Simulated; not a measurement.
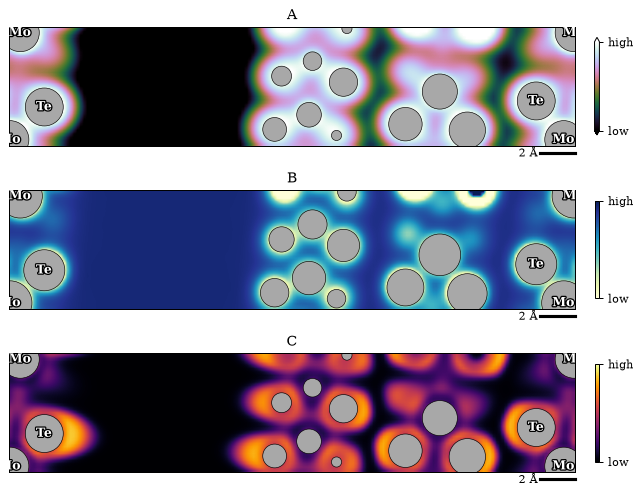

Te2Mo: 3 fields on the (111) plane of the conventional cell, with unlabelled colour scales. Grey discs cover the atomic cores.

Space group P-6m2; a structure from a database of computed crystals, not necessarily the ambient phase; computed without spin polarisation.

Level of theory: DFT r2SCAN, scalar-relativistic, plane waves, PAW.

Input

```
crystal:
  lattice:
    - [3.5624185427, 0.0, 0.0]
    - [-1.7812092714, 3.0851449569, 0.0]
    - [0.0, 0.0, 31.56326574]
  atoms:
    - { symbol: Te, position: [0.0, 0.0, 0.94323792] }
    - { symbol: Te, position: [0.33333333, 0.66666667, 0.71101378] }
    - { symbol: Te, position: [0.33333333, 0.66666667, 0.17559575] }
    - { symbol: Te, position: [0.33333333, 0.66666667, 0.82440425] }
    - { symbol: Te, position: [0.33333333, 0.66666667, 0.28898622] }
    - { symbol: Te, position: [0.0, 0.0, 0.05676208] }
    - { symbol: Mo, position: [0.0, 0.0, 0.76769399] }
    - { symbol: Mo, position: [0.0, 0.0, 0.23230601] }
    - { symbol: Mo, position: [0.33333333, 0.66666667, 0.0] }
basis:
  ecutwfc: 500
kpoints:
  mp_grid: { grid: [12, 12, 1] }
hamiltonian:
  xc: r2scan
scf:
  occupations: { method: gaussian, width: 0.02 }
output:
  forces: true
  stress: true
  eigenvalues: true
  write_density: true
  write_potential: true
  elf: true
  volumetric_format: npy
relax:
  adjacent_minimum: "off"
  f_tol: 0.005
  max_steps: 80
  cell: { stress_tol: 0.05 }
```

Command:

```sh
dft run input.yaml --threads 2 --pin off --max-ram 5120MiB --backend cpu --events-out ev --progress --plain --runs-dir out
```

Below, planes, directions and counts refer to the conventional cell (a = 3.56 Å, b = 3.56 Å, c = 31.62 Å, α = 90.00°, β = 90.00°, γ = 120.00°).

The fields are those of the run's last geometry, not of the input's.

Q: Which field does each panel show? The fields are: electron localisation function, electrostatic potential energy of an electron and valence pseudo-density.

A: Panel A: valence pseudo-density. Panel B: electrostatic potential energy of an electron (low next to the atoms, rising into the space between them). Panel C: electron localisation function. From the grid: Te–Mo (2.73 Å): ρ at the midpoint is about 0.46 e/Å³; the ELF is about 0.60 at the midpoint.

Cost: a run of the r2SCAN cell relaxation behind this (9 atoms in its input) took 7.2 min on 2 threads of Arm Neoverse V2, with a peak memory of 1.5 GiB. The host was shared with other jobs. The program was a development build.
